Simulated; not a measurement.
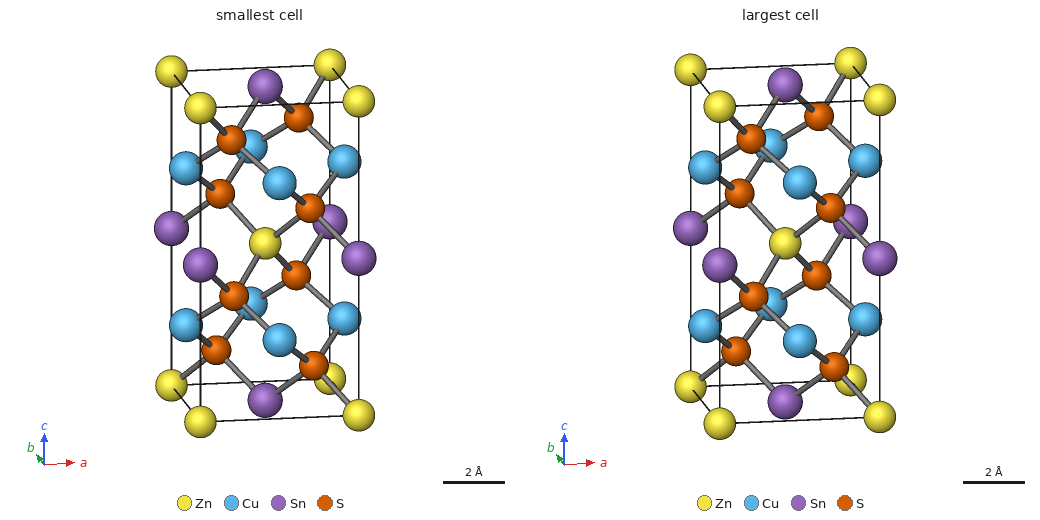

ZnCu₂SnS₄, space group I-42m (No. 121), relaxed (cell and atoms, zero pressure) with four choices of dispersion term on top of PBEsol; the smallest and the largest of the relaxed conventional cells are drawn to one scale (sticks follow a distance rule). The start was a structure listed in the Materials Project. Other forms of this composition are known.

Alike in all runs: unnamed code; functional PBEsol; potentials built-in PAW; cutoff 420 eV; k mesh 7 × 7 × 7 on the run's cell of 8 atoms; occupations fermi-dirac, width 0.05 eV; no spin polarisation; no spin-orbit coupling. All runs are metallic.

| level | volume (Å³/atom) | a (Å) | c (Å) |
| --- | --- | --- | --- |
| D3(BJ) | 18.83 | 5.318 | 10.651 |
| none | ? | ? | ? |
| D4 | 19.02 | 5.337 | 10.688 |
| D3(BJ)-ATM | 18.92 | 5.327 | 10.668 |

Fill in the row of none.

Volume 19.41 Å³/atom; a 5.372 Å; c 10.758 Å. That is the largest volume of all.

Order the levels by the relaxed volume, smallest first.

D3(BJ) (18.83 Å³/atom), D3(BJ)-ATM (18.92 Å³/atom), D4 (19.02 Å³/atom), none (19.41 Å³/atom). Rows within a few tenths of a per cent can't be told apart.

Caveat: the plane-wave basis is chosen anew once the cell has moved, so the energies of steps on either side of that aren't comparable; the run has no spin polarisation, which matters if the crystal is magnetic; pairwise dispersion terms can overbind metals strongly.

Timing: 4 timed runs behind this (inputs of 8 atoms) took 54 to 62 s of wall time each, on 4 threads of Arm Neoverse V1. For example: PBEsol cell relaxation, 54 s; PBEsol+D4 cell relaxation, 57 s; PBEsol+D3(BJ) cell relaxation, 62 s. This isn't a like-for-like benchmark. The hosts were shared, so the times are rough. The program was a development build.
